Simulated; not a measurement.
Mg2SnO4

The calculation's input:

```
crystal:
  lattice:
    - [-3.0220426372, 3.1113778142, 4.3022696431]
    - [3.0220426372, -3.1113778142, 4.3022696431]
    - [3.0220426372, 3.1113778142, -4.3022696431]
  atoms:
    - { symbol: Mg, position: [0.11181405, 0.86181405, 0.25] }
    - { symbol: Mg, position: [0.88818595, 0.13818595, 0.75] }
    - { symbol: Mg, position: [0.5, 0.0, 0.0] }
    - { symbol: Mg, position: [0.5, 0.5, 0.5] }
    - { symbol: Sn, position: [0.0, 0.5, 0.5] }
    - { symbol: Sn, position: [0.5, 0.5, 0.0] }
    - { symbol: O, position: [0.74655783, 0.26280922, 0.01625139] }
    - { symbol: O, position: [0.74570834, 0.26407493, 0.48163341] }
    - { symbol: O, position: [0.74655783, 0.73030644, 0.48374861] }
    - { symbol: O, position: [0.28244152, 0.26407493, 0.01836659] }
    - { symbol: O, position: [0.71755848, 0.73592507, 0.98163341] }
    - { symbol: O, position: [0.25429166, 0.73592507, 0.51836659] }
    - { symbol: O, position: [0.25344217, 0.26969356, 0.51625139] }
    - { symbol: O, position: [0.25344217, 0.73719078, 0.98374861] }
kpoints:
  mp_grid: { grid: [6, 6, 6] }
scf:
  occupations: { method: fermi_dirac, width: 0.02 }
hamiltonian:
  xc: r2scan
  pseudopotentials: { kind: paw }
output:
  forces: true
  stress: true
  populations: true
  efg:
    quadrupole_moments_barn: { Mg: 0.1994, Sn: -0.132, O: -0.02558 }
    contact_densities: true
  write_density: true
  write_potential: true
  elf: true
  volumetric_format: npy
```

Launched as:

```sh
dft run input.yaml --threads 1 --pin off --max-ram 2560MiB --backend cpu --events-out ev --progress --plain --runs-dir out
```

Below, planes, directions and counts refer to the conventional cell (a = 6.04 Å, b = 6.22 Å, c = 8.60 Å, α = 90.00°, β = 90.00°, γ = 90.00°).

Space group Imma; a structure from a database of computed crystals, not necessarily the ambient phase.

Level of theory: DFT, r2SCAN, plane-wave PAW, default files, scalar-relativistic.

The density is the valence pseudo-density of a PAW calculation; it isn't the true density close to the nuclei.

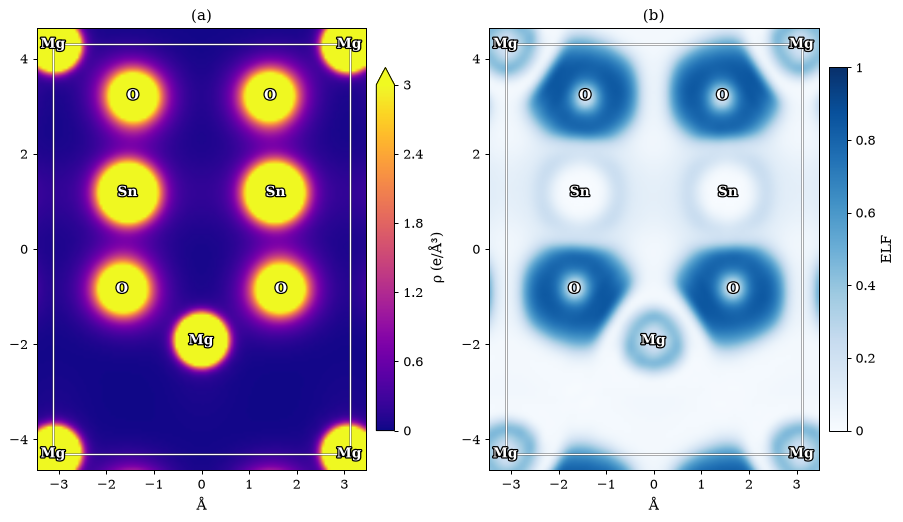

Figure 1. (a) valence electron density; (b) electron localisation function on the (100) plane of the conventional cell.

Q: Read the bonding off the picture.

A: Atoms in the plane: Mg, Sn and O. Mg–O (1.99 Å): the density is about 0.43 e/Å³ at the midpoint; the ELF peaks at about 0.85 in the valence shell of O, 0.7 Å from its nucleus, and is about 0.35 at the midpoint: a largely ionic contact. Sn–O (2.03 Å): ρ is about 0.72 e/Å³ halfway; the ELF peaks at about 0.80 in the valence shell of O, 0.6 Å from its nucleus, and is about 0.25 at the midpoint: no localised pair shows between them. Between the atoms the lowest density in this plane is 0.02 e/Å³.

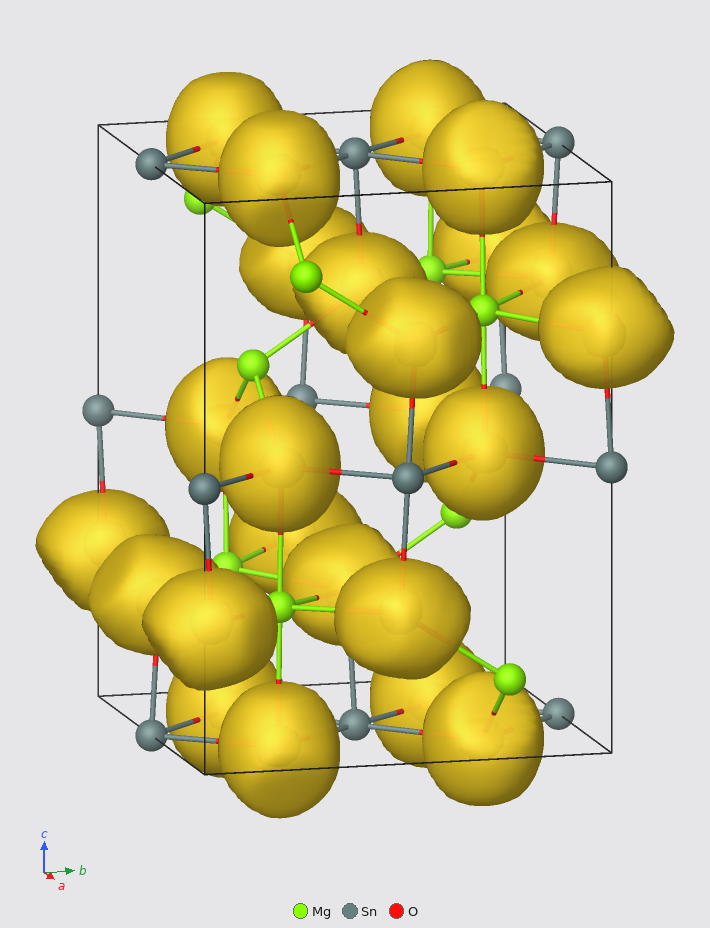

Figure 2. Isosurface of the electron localisation function at 0.65 (yellow), seen slightly off an axis. Core shells and regions of very low density are left out. Sticks mark near contacts.

Q: Describe the localisation domains.

A: At this value the surface marks out 16 regions wrapped around O (the valence shell of each), counted in one cell of 28 atoms. Any copies at cell faces, edges or corners count once.

Q: Does the calculation make it a metal, or give it a gap?

A: It is gapped, with a Kohn–Sham gap of 3.4 eV on the k-point mesh, an upper bound to the gap of this method.

Timing: the run behind this (14 atoms in its input) took 38 s on one thread of Intel Xeon 6975P-C (Granite Rapids). The host was shared, so the time is rough. The program was a development build.
